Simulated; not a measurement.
**Run report: CeZr5Si6O24, geometry relaxation (part 3 of 3)**

The same run, continued: CeZr5Si6O24 (defect cell, 36 atoms in the cell); DFT PBE+U, scalar-relativistic, plane waves, PAW, Ueff = 5 eV on Ce f, no spin polarisation; cutoff 420 eV, 2×2×2 k-mesh, Gaussian smearing of 0.02 eV. The structure derives from a Materials Project entry. It belongs to a series of runs on one base structure; here: Ce_Zr, charge +0, atoms relaxed at the host's cell.

**Trajectory as extended XYZ, continued**
```
36
Lattice="0.0000 6.6775 0.0000 -6.6775 0.0000 0.0000 3.3388 -3.3388 9.0352" Properties=species:S:1:pos:R:3:forces:R:3 step=3 energy=-44978.26814
Ce    0.0000    0.0000    6.0235    0.0000   0.0000   0.0000
Zr    0.0000    0.0000   -0.0141    0.0000   0.0000  -0.0534
Zr   -3.3388    3.3388    3.0258    0.0000   0.0000   0.0534
Zr    0.0000    3.3388    1.5059    0.0000   0.0000   0.0000
Zr   -3.3388    0.0000    4.4825    0.0000   0.0000   0.0514
Zr    0.0000    3.3388    7.5644    0.0000   0.0000  -0.0514
Si   -3.3388    3.3388    0.0687    0.0000   0.0000  -0.2233
Si    0.0000    0.0000    2.9431    0.0000   0.0000   0.2233
Si   -3.3388    3.3388    6.0235    0.0000   0.0000   0.0000
Si   -3.3388    0.0000    1.5059    0.0000   0.0000   0.0000
Si    0.0000    3.3388    4.5034    0.0000   0.0000  -0.0545
Si   -3.3388    0.0000    7.5435    0.0000   0.0000   0.0545
O     0.0000   -1.2576    8.0581    0.0000  -0.0619   0.2024
O     0.0000    5.4465    1.8720    0.0000   0.0161   0.2075
O    -3.3388    2.1104    4.9381    0.0000   0.0181  -0.0103
O    -2.1066    0.0000    0.4266    0.0109   0.0000   0.0550
O     1.2287    3.3388    3.4286   -0.1851   0.0000   0.1207
O    -2.1586    0.0000    6.4300   -0.0488   0.0000   0.0052
O    -4.5710    0.0000    0.4266   -0.0109   0.0000   0.0550
O    -1.2287    3.3388    3.4286    0.1851   0.0000   0.1207
O     2.1586    0.0000    6.4300    0.0488   0.0000   0.0052
O     0.0000    1.2310    1.8720    0.0000  -0.0161   0.2075
O    -3.3388    4.5671    4.9381    0.0000  -0.0181  -0.0103
O     0.0000    1.2576    8.0581    0.0000   0.0619   0.2024
O    -4.5698    3.3388    1.1398    0.0161   0.0000  -0.2075
O    -1.2576    0.0000    3.9888   -0.0619   0.0000  -0.2024
O     2.1104    3.3388    7.1089    0.0181   0.0000   0.0103
O    -3.3388    1.2322    2.5852    0.0000   0.0109  -0.0550
O     0.0000    4.5189    5.6169    0.0000  -0.0488  -0.0052
O    -3.3388    1.2287    8.6183    0.0000  -0.1851  -0.1207
O    -3.3388    5.4453    2.5852    0.0000  -0.0109  -0.0550
O     0.0000    2.1586    5.6169    0.0000   0.0488  -0.0052
O    -3.3388   -1.2287    8.6183    0.0000   0.1851  -0.1207
O     1.2576    0.0000    3.9888    0.0619   0.0000  -0.2024
O    -2.1104    3.3388    7.1089   -0.0181   0.0000   0.0103
O    -2.1077    3.3388    1.1398   -0.0161   0.0000  -0.2075
36
Lattice="0.0000 6.6775 0.0000 -6.6775 0.0000 0.0000 3.3388 -3.3388 9.0352" Properties=species:S:1:pos:R:3:forces:R:3 step=4 energy=-44978.26906
Ce    0.0000    0.0000    6.0235    0.0000   0.0000   0.0000
Zr    0.0000    0.0000   -0.0262    0.0000   0.0000   0.4545
Zr   -3.3388    3.3388    3.0380    0.0000   0.0000  -0.4545
Zr    0.0000    3.3388    1.5059    0.0000   0.0000   0.0000
Zr   -3.3388    0.0000    4.4910    0.0000   0.0000  -0.3167
Zr    0.0000    3.3388    7.5560    0.0000   0.0000   0.3167
Si   -3.3388    3.3388    0.0552    0.0000   0.0000   0.4117
Si    0.0000    0.0000    2.9565    0.0000   0.0000  -0.4117
Si   -3.3388    3.3388    6.0235    0.0000   0.0000   0.0000
Si   -3.3388    0.0000    1.5059    0.0000   0.0000   0.0000
Si    0.0000    3.3388    4.5092    0.0000   0.0000  -0.2401
Si   -3.3388    0.0000    7.5378    0.0000   0.0000   0.2401
O     0.0000   -1.2687    8.0700    0.0000  -0.0210  -0.1725
O     0.0000    5.4398    1.8931    0.0000   0.0460  -0.0024
O    -3.3388    2.1124    4.9359    0.0000  -0.0033   0.0803
O    -2.0988    0.0000    0.4366   -0.0400   0.0000  -0.1164
O     1.2255    3.3388    3.4360    0.0069   0.0000   0.0982
O    -2.1590    0.0000    6.4240    0.0070   0.0000  -0.0034
O    -4.5788    0.0000    0.4366    0.0400   0.0000  -0.1164
O    -1.2255    3.3388    3.4360   -0.0069   0.0000   0.0982
O     2.1590    0.0000    6.4240   -0.0070   0.0000  -0.0034
O     0.0000    1.2377    1.8931    0.0000  -0.0460  -0.0024
O    -3.3388    4.5651    4.9359    0.0000   0.0033   0.0803
O     0.0000    1.2687    8.0700    0.0000   0.0210  -0.1725
O    -4.5765    3.3388    1.1186    0.0460   0.0000   0.0024
O    -1.2687    0.0000    3.9770   -0.0210   0.0000   0.1725
O     2.1124    3.3388    7.1110   -0.0033   0.0000  -0.0803
O    -3.3388    1.2400    2.5751    0.0000  -0.0400   0.1164
O     0.0000    4.5185    5.6230    0.0000   0.0070   0.0034
O    -3.3388    1.2255    8.6110    0.0000   0.0069  -0.0982
O    -3.3388    5.4375    2.5751    0.0000   0.0400   0.1164
O     0.0000    2.1590    5.6230    0.0000  -0.0070   0.0034
O    -3.3388   -1.2255    8.6110    0.0000  -0.0069  -0.0982
O     1.2687    0.0000    3.9770    0.0210   0.0000   0.1725
O    -2.1124    3.3388    7.1110    0.0033   0.0000  -0.0803
O    -2.1010    3.3388    1.1186   -0.0460   0.0000   0.0024
36
Lattice="0.0000 6.6775 0.0000 -6.6775 0.0000 0.0000 3.3388 -3.3388 9.0352" Properties=species:S:1:pos:R:3:forces:R:3 step=5 energy=-44978.28367
Ce    0.0000    0.0000    6.0235    0.0000   0.0000   0.0000
Zr    0.0000    0.0000   -0.0117    0.0000   0.0000   0.0014
Zr   -3.3388    3.3388    3.0235    0.0000   0.0000  -0.0014
Zr    0.0000    3.3388    1.5059    0.0000   0.0000   0.0000
Zr   -3.3388    0.0000    4.4822    0.0000   0.0000   0.0056
Zr    0.0000    3.3388    7.5648    0.0000   0.0000  -0.0056
Si   -3.3388    3.3388    0.0596    0.0000   0.0000   0.0189
Si    0.0000    0.0000    2.9521    0.0000   0.0000  -0.0189
Si   -3.3388    3.3388    6.0235    0.0000   0.0000   0.0000
Si   -3.3388    0.0000    1.5059    0.0000   0.0000   0.0000
Si    0.0000    3.3388    4.5065    0.0000   0.0000  -0.0486
Si   -3.3388    0.0000    7.5405    0.0000   0.0000   0.0486
O     0.0000   -1.2650    8.0650    0.0000  -0.0021   0.0101
O     0.0000    5.4420    1.8887    0.0000   0.0103   0.0156
O    -3.3388    2.1123    4.9359    0.0000  -0.0198   0.0009
O    -2.1026    0.0000    0.4324   -0.0094   0.0000  -0.0022
O     1.2262    3.3388    3.4344   -0.0011   0.0000   0.0113
O    -2.1600    0.0000    6.4255    0.0277   0.0000   0.0011
O    -4.5749    0.0000    0.4324    0.0094   0.0000  -0.0022
O    -1.2262    3.3388    3.4344    0.0011   0.0000   0.0113
O     2.1600    0.0000    6.4255   -0.0277   0.0000   0.0011
O     0.0000    1.2355    1.8887    0.0000  -0.0103   0.0156
O    -3.3388    4.5653    4.9359    0.0000   0.0198   0.0009
O     0.0000    1.2650    8.0650    0.0000   0.0021   0.0101
O    -4.5743    3.3388    1.1230    0.0103   0.0000  -0.0156
O    -1.2650    0.0000    3.9820   -0.0021   0.0000  -0.0101
O     2.1123    3.3388    7.1111   -0.0198   0.0000  -0.0009
O    -3.3388    1.2361    2.5794    0.0000  -0.0094   0.0022
O     0.0000    4.5175    5.6215    0.0000   0.0277  -0.0011
O    -3.3388    1.2262    8.6126    0.0000  -0.0011  -0.0113
O    -3.3388    5.4414    2.5794    0.0000   0.0094   0.0022
O     0.0000    2.1600    5.6215    0.0000  -0.0277  -0.0011
O    -3.3388   -1.2262    8.6126    0.0000   0.0011  -0.0113
O     1.2650    0.0000    3.9820    0.0021   0.0000  -0.0101
O    -2.1123    3.3388    7.1111    0.0198   0.0000  -0.0009
O    -2.1032    3.3388    1.1230   -0.0103   0.0000  -0.0156
36
Lattice="0.0000 6.6775 0.0000 -6.6775 0.0000 0.0000 3.3388 -3.3388 9.0352" Properties=species:S:1:pos:R:3:forces:R:3 step=6 energy=-44978.28388
Ce    0.0000    0.0000    6.0235    0.0000   0.0000   0.0000
Zr    0.0000    0.0000   -0.0116    0.0000   0.0000   0.0026
Zr   -3.3388    3.3388    3.0234    0.0000   0.0000  -0.0026
Zr    0.0000    3.3388    1.5059    0.0000   0.0000   0.0000
Zr   -3.3388    0.0000    4.4830    0.0000   0.0000  -0.0012
Zr    0.0000    3.3388    7.5640    0.0000   0.0000   0.0012
Si   -3.3388    3.3388    0.0598    0.0000   0.0000  -0.0078
Si    0.0000    0.0000    2.9520    0.0000   0.0000   0.0078
Si   -3.3388    3.3388    6.0235    0.0000   0.0000   0.0000
Si   -3.3388    0.0000    1.5059    0.0000   0.0000   0.0000
Si    0.0000    3.3388    4.5050    0.0000   0.0000   0.0022
Si   -3.3388    0.0000    7.5419    0.0000   0.0000  -0.0022
O     0.0000   -1.2653    8.0656    0.0000  -0.0027   0.0018
O     0.0000    5.4418    1.8895    0.0000   0.0000  -0.0024
O    -3.3388    2.1115    4.9365    0.0000  -0.0009  -0.0003
O    -2.1029    0.0000    0.4321    0.0008   0.0000   0.0004
O     1.2267    3.3388    3.4344   -0.0007   0.0000  -0.0025
O    -2.1592    0.0000    6.4271    0.0027   0.0000   0.0038
O    -4.5747    0.0000    0.4321   -0.0008   0.0000   0.0004
O    -1.2267    3.3388    3.4344    0.0007   0.0000  -0.0025
O     2.1592    0.0000    6.4271   -0.0027   0.0000   0.0038
O     0.0000    1.2357    1.8895    0.0000   0.0000  -0.0024
O    -3.3388    4.5660    4.9365    0.0000   0.0009  -0.0003
O     0.0000    1.2653    8.0656    0.0000   0.0027   0.0018
O    -4.5745    3.3388    1.1222    0.0000   0.0000   0.0024
O    -1.2653    0.0000    3.9814   -0.0027   0.0000  -0.0018
O     2.1115    3.3388    7.1105   -0.0009   0.0000   0.0003
O    -3.3388    1.2359    2.5796    0.0000   0.0008  -0.0004
O     0.0000    4.5183    5.6199    0.0000   0.0027  -0.0038
O    -3.3388    1.2267    8.6126    0.0000  -0.0007   0.0025
O    -3.3388    5.4416    2.5796    0.0000  -0.0008  -0.0004
O     0.0000    2.1592    5.6199    0.0000  -0.0027  -0.0038
O    -3.3388   -1.2267    8.6126    0.0000   0.0007   0.0025
O     1.2653    0.0000    3.9814    0.0027   0.0000  -0.0018
O    -2.1115    3.3388    7.1105    0.0009   0.0000   0.0003
O    -2.1031    3.3388    1.1222    0.0000   0.0000   0.0024
```

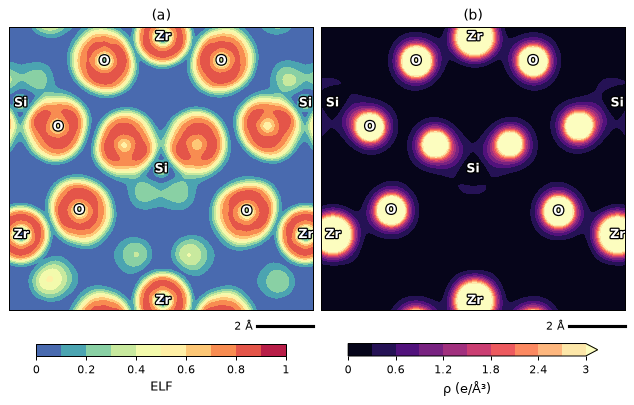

Fig. 1: (a) electron localisation function; (b) valence pseudo-density on the (110) plane of the calculation cell. The section cuts through Zr, Si and O sites. Si–O (1.63 Å): ρ is about 1.2 e/Å³ halfway; the ELF peaks at about 0.85 between the atoms (a polar covalent bond). Zr–O (2.27 Å): the density is about 0.45 e/Å³ at the midpoint; the ELF peaks at about 0.85 in the valence shell of O, 0.7 Å from its nucleus, and drops to about 0.15 between the two atoms. Away from the nuclei the density in this plane falls to 0.03 e/Å³ at its lowest. The strong features right at Zr lie inside the PAW spheres (semicore, d or f shells) and say nothing about bonding. The plotted fields are those of the smooth pseudo-waves, so they aren't physical inside the PAW spheres.

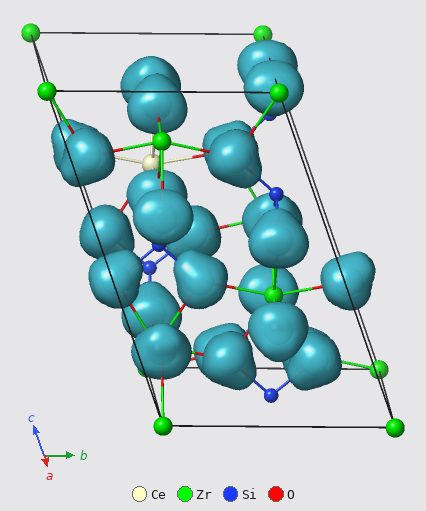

Fig. 2: Isosurface of the ELF at 0.75 (cyan), seen at an oblique angle. Core shells and regions of very low density are left out. Sticks mark near contacts. The outline is the calculation cell. Values along some short contacts: Si–O (1.62 Å): the ELF peaks at about 0.85 between the atoms (a polar covalent bond). Zr–O (2.13 Å): the ELF peaks at about 0.85 in the valence shell of O, 0.6 Å from its nucleus, and drops to about 0.20 between the two atoms.

This output came from the following input.

**Input**
```yaml
crystal:
  lattice:
    - [0.0, 6.6775195375, 0.0]
    - [-6.6775195375, 0.0, 0.0]
    - [3.3387597687, -3.3387597687, 9.0352168343]
  atoms:
    - { symbol: Ce, position: [0.3333333333, 0.3333333333, 0.6666666667] }
    - { symbol: Zr, position: [0.0, 0.0, 0.0] }
    - { symbol: Zr, position: [0.6666666667, 0.6666666667, 0.3333333333] }
    - { symbol: Zr, position: [0.5833333333, 0.0833333333, 0.1666666667] }
    - { symbol: Zr, position: [0.25, 0.75, 0.5] }
    - { symbol: Zr, position: [0.9166666667, 0.4166666667, 0.8333333333] }
    - { symbol: Si, position: [0.5, 0.5, 0.0] }
    - { symbol: Si, position: [0.1666666667, 0.1666666667, 0.3333333333] }
    - { symbol: Si, position: [0.8333333333, 0.8333333333, 0.6666666667] }
    - { symbol: Si, position: [0.0833333333, 0.5833333333, 0.1666666667] }
    - { symbol: Si, position: [0.75, 0.25, 0.5] }
    - { symbol: Si, position: [0.4166666667, 0.9166666667, 0.8333333333] }
    - { symbol: O, position: [0.2561285, 0.4398883867, 0.8797767734] }
    - { symbol: O, position: [0.9227951667, 0.1065550534, 0.2131101067] }
    - { symbol: O, position: [0.5894618333, 0.77322172, 0.54644344] }
    - { symbol: O, position: [0.02322172, 0.3394618333, 0.04644344] }
    - { symbol: O, position: [0.6898883867, 0.0061285, 0.3797767734] }
    - { symbol: O, position: [0.3565550534, 0.6727951667, 0.7131101067] }
    - { symbol: O, position: [0.02322172, 0.7069816067, 0.04644344] }
    - { symbol: O, position: [0.6898883867, 0.3736482734, 0.3797767734] }
    - { symbol: O, position: [0.3565550534, 0.0403149401, 0.7131101067] }
    - { symbol: O, position: [0.2903149401, 0.1065550534, 0.2131101067] }
    - { symbol: O, position: [0.9569816067, 0.77322172, 0.54644344] }
    - { symbol: O, position: [0.6236482734, 0.4398883867, 0.8797767734] }
    - { symbol: O, position: [0.5601116133, 0.7438715, 0.1202232266] }
    - { symbol: O, position: [0.22677828, 0.4105381667, 0.45355656] }
    - { symbol: O, position: [0.8934449466, 0.0772048333, 0.7868898933] }
    - { symbol: O, position: [0.3272048333, 0.6434449466, 0.2868898933] }
    - { symbol: O, position: [0.9938715, 0.3101116133, 0.6202232266] }
    - { symbol: O, position: [0.6605381667, 0.97677828, 0.95355656] }
    - { symbol: O, position: [0.9596850599, 0.6434449466, 0.2868898933] }
    - { symbol: O, position: [0.6263517266, 0.3101116133, 0.6202232266] }
    - { symbol: O, position: [0.2930183933, 0.97677828, 0.95355656] }
    - { symbol: O, position: [0.22677828, 0.0430183933, 0.45355656] }
    - { symbol: O, position: [0.8934449466, 0.7096850599, 0.7868898933] }
    - { symbol: O, position: [0.5601116133, 0.3763517266, 0.1202232266] }
  host:
    lattice:
      - [-3.3387597687, 3.3387597687, 3.0117389448]
      - [3.3387597687, -3.3387597687, 3.0117389448]
      - [3.3387597687, 3.3387597687, -3.0117389448]
    atoms:
      - { symbol: Zr, position: [0.0, 0.0, 0.0] }
      - { symbol: Zr, position: [0.75, 0.25, 0.5] }
      - { symbol: Si, position: [0.5, 0.5, 0.0] }
      - { symbol: Si, position: [0.25, 0.75, 0.5] }
      - { symbol: O, position: [0.1359052734, 0.3196651601, 0.8162401133] }
      - { symbol: O, position: [0.0696651601, 0.7534250468, 0.6837598867] }
      - { symbol: O, position: [0.0696651601, 0.3859052734, 0.3162401133] }
      - { symbol: O, position: [0.5034250468, 0.3196651601, 0.1837598867] }
      - { symbol: O, position: [0.6803348399, 0.4965749532, 0.8162401133] }
      - { symbol: O, position: [0.6140947266, 0.9303348399, 0.6837598867] }
      - { symbol: O, position: [0.2465749532, 0.9303348399, 0.3162401133] }
      - { symbol: O, position: [0.6803348399, 0.8640947266, 0.1837598867] }
basis:
  ecutwfc: 420
  xc_grid: 2
kpoints:
  mp_grid: { grid: [2, 2, 2], shift: [0.0, 0.0, 0.0] }
hamiltonian:
  xc: pbe
  hubbard: { sites: [{ species: Ce, l: f, u_eff: 5.0 }] }
scf:
  occupations: { method: gaussian, width: 0.02 }
output:
  forces: true
  stress: false
  eigenvalues: true
  charged_corrections:
    defect_position: [0.33333333, 0.33333333, 0.66666667]
    epsilon: [[13.9362, 0.0, 0.0], [0.0, 13.9362, 0.0], [0.0, 0.0, 12.8342]]
  write_density: true
  write_potential: true
  elf: true
  volumetric_format: npy
relax:
  adjacent_minimum: "off"
  f_tol: 0.03
  max_steps: 40
```

Run as:
```bash
dft run input.yaml --threads 8 --pin off --max-ram 16384MiB --backend cpu --events-out ev --progress --plain --runs-dir out
```

**Results in brief**

```csv
quantity,value
outcome,converged
electrons treated,240
free energy,−44978.2839 eV
Fermi energy,9.295 eV
gap on the k-point mesh,2.58 eV
final volume,402.87 Å³
largest force (length of the vector) at the end,0.008 eV/Å
hardware,"8 threads of Arm Neoverse V1, 24 GiB of memory available, shared host"
wall time,23 s (CPU time 2.8 min)
peak memory,1.6 GiB
```

**Notes**

DFT+U on an f shell has many self-consistent states, and spin–orbit coupling is left out here.
